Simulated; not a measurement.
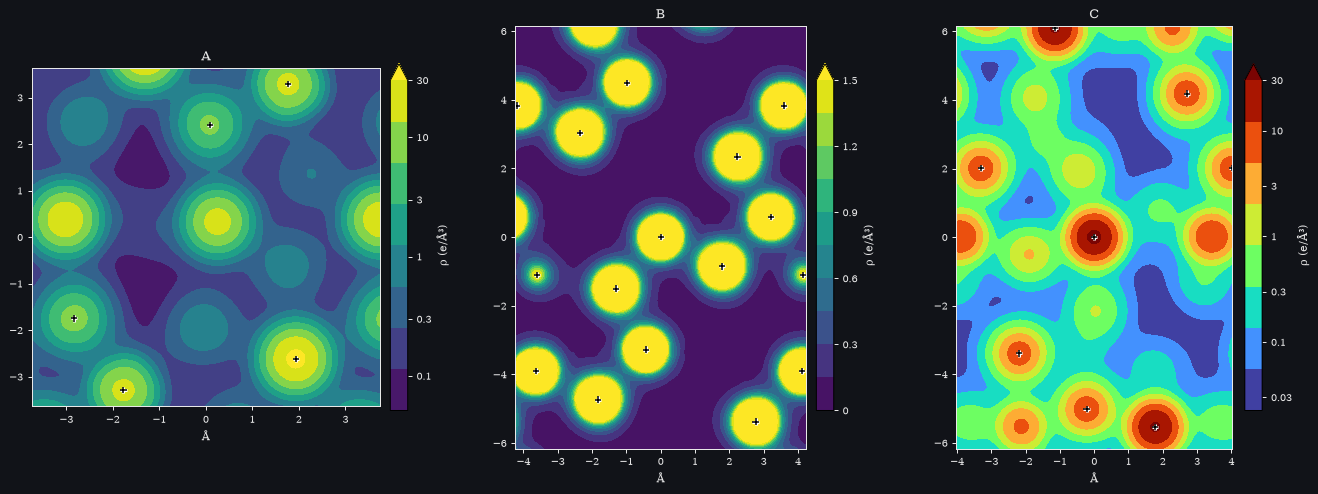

The valence pseudo-density of 3 systems, each on a plane through atoms (crosses mark nuclei in the plane).

Level of theory: DFT PBE, scalar-relativistic, plane waves, PAW.

System 1: Zn18HO18 (cell with a defect), the (011̄) plane of the calculation cell. Spin-polarised.

```
Zn O H
1.0
     0.00000   -5.68007   -5.29318
    -4.91908    2.84003   -5.29318
     4.91908    2.84003   -5.29318
Zn O H
18 18 1
Direct
  0.38874 0.05628 0.05776
  0.05638 0.38864 0.05776
  0.38618 0.72090 0.38758
  0.38617 0.38607 0.72239
  0.05637 0.05628 0.39011
  0.72018 0.72008 0.05431
  0.72100 0.38607 0.38757
  0.05291 0.72008 0.72155
  0.72017 0.05282 0.72156
  0.44369 0.44360 0.11181
  0.10704 0.78184 0.10842
  0.44369 0.11031 0.44508
  0.44392 0.77427 0.77577
  0.11041 0.44359 0.44508
  0.78194 0.10694 0.10841
  0.77438 0.77428 0.44530
  0.10703 0.10693 0.78332
  0.77437 0.44382 0.77576
  0.27101 0.92736 0.92883
  0.92746 0.27091 0.92883
  0.25849 0.59684 0.25988
  0.25848 0.25838 0.59833
  0.92745 0.92735 0.27238
  0.59403 0.59393 0.92852
  0.59694 0.25838 0.25988
  0.92713 0.59393 0.59541
  0.59402 0.92703 0.59541
  0.31765 0.31755 0.98531
  0.98299 0.64798 0.98437
  0.31764 0.98381 0.31903
  0.31573 0.64884 0.65033
  0.98391 0.31755 0.31903
  0.64807 0.98288 0.98437
  0.64894 0.64884 0.31713
  0.98298 0.98289 0.64944
  0.64893 0.31564 0.65033
  0.96174 0.96164 0.96306
```

System 2: HfO2, the (110) plane of the calculation cell. Space group P2₁/c; a structure from a database of computed crystals, not necessarily the ambient phase.

```yaml
crystal:
  lattice:
    - [4.26782, 0.00000, 5.27156]
    - [-5.16092, 5.21212, 0.00534]
    - [-5.16092, -5.21212, 0.00534]
  atoms:
    - { symbol: Hf, position: [0.70837, 0.94485, 0.48779] }
    - { symbol: Hf, position: [0.70837, 0.44485, 0.98779] }
    - { symbol: Hf, position: [0.79163, 0.01221, 0.05515] }
    - { symbol: Hf, position: [0.79163, 0.51221, 0.55515] }
    - { symbol: Hf, position: [0.29163, 0.55515, 0.01221] }
    - { symbol: Hf, position: [0.29163, 0.05515, 0.51221] }
    - { symbol: Hf, position: [0.20837, 0.48779, 0.44485] }
    - { symbol: Hf, position: [0.20837, 0.98779, 0.94485] }
    - { symbol: O, position: [0.97665, 0.13513, 0.39234] }
    - { symbol: O, position: [0.97665, 0.63513, 0.89234] }
    - { symbol: O, position: [0.52335, 0.60766, 0.36487] }
    - { symbol: O, position: [0.52335, 0.10766, 0.86487] }
    - { symbol: O, position: [0.02335, 0.36487, 0.10766] }
    - { symbol: O, position: [0.02335, 0.86487, 0.60766] }
    - { symbol: O, position: [0.47665, 0.89234, 0.13513] }
    - { symbol: O, position: [0.47665, 0.39234, 0.63513] }
    - { symbol: O, position: [0.34842, 0.80497, 0.47632] }
    - { symbol: O, position: [0.34842, 0.30497, 0.97632] }
    - { symbol: O, position: [0.15158, 0.52368, 0.69503] }
    - { symbol: O, position: [0.15158, 0.02368, 0.19503] }
    - { symbol: O, position: [0.65158, 0.69503, 0.02368] }
    - { symbol: O, position: [0.65158, 0.19503, 0.52368] }
    - { symbol: O, position: [0.84842, 0.97632, 0.80497] }
    - { symbol: O, position: [0.84842, 0.47632, 0.30497] }
```

System 3: Hf7VO16 (cell with a defect), the (001) plane of the calculation cell. Spin-polarised.

```xyz
24
Lattice="4.2678 0.0000 5.2716 -5.1609 5.2121 0.0053 -5.1609 -5.2121 0.0053" Properties=species:S:1:pos:R:3 pbc="T T T"
V    -4.5970    2.3080    3.6274
Hf   -4.3720   -2.8283    3.7557
Hf    2.9502   -0.2869    4.1538
Hf   -2.1421   -0.1736    4.2057
Hf   -1.7035    2.8232    1.5606
Hf   -1.6948   -2.3752    1.4907
Hf   -3.9135    0.1991    1.1207
Hf   -9.0510    0.2340    1.1352
O     1.4324   -1.4089    5.1083
O    -3.7050   -1.3585    5.1467
O    -2.8616    1.3185    2.8216
O    -2.7897   -3.9185    2.8112
O    -2.3327    1.3010    0.1557
O    -7.4189    1.2352    0.2490
O    -3.2543    3.9849    2.4928
O    -3.2101   -1.2549    2.5170
O    -5.1192    1.7311    1.8867
O    -5.1446   -3.5329    1.8693
O    -5.6158   -0.9258    0.7928
O    -0.4569   -0.8975    0.7281
O    -0.8877    3.5602    3.4060
O    -0.8354   -1.6853    3.3932
O    -5.4983    1.0115    4.4340
O    -0.4268    0.9393    4.5249
```

Which map belongs to which system?

Answer. Panel A is system 3, Hf7VO16: the plane holds V, Hf and O. V–O (1.87 Å): ρ is about 0.87 e/Å³ halfway. Panel B is system 1, Zn18HO18: the plane holds Zn, O and H. Zn–H (1.94 Å): ρ is about 0.41 e/Å³ halfway. Panel C is system 2, HfO2: the plane holds Hf and O. Hf–O (2.07 Å): ρ is about 0.8 e/Å³ halfway.

Wall times: PBE single point (24 atoms), 3.4 s; PBE relaxation (2 runs, 24 to 37 atoms), 2.9 to 3.3 min each. They ran on 8 threads of Arm Neoverse V1. Launch command: `dft run input.yaml --threads 8 --pin off --max-ram 16384MiB --backend cpu --events-out ev --progress --plain --runs-dir out`. The times give a sense of scale, and aren't a controlled comparison. The hosts were shared, so the times are rough. The program was a development build.
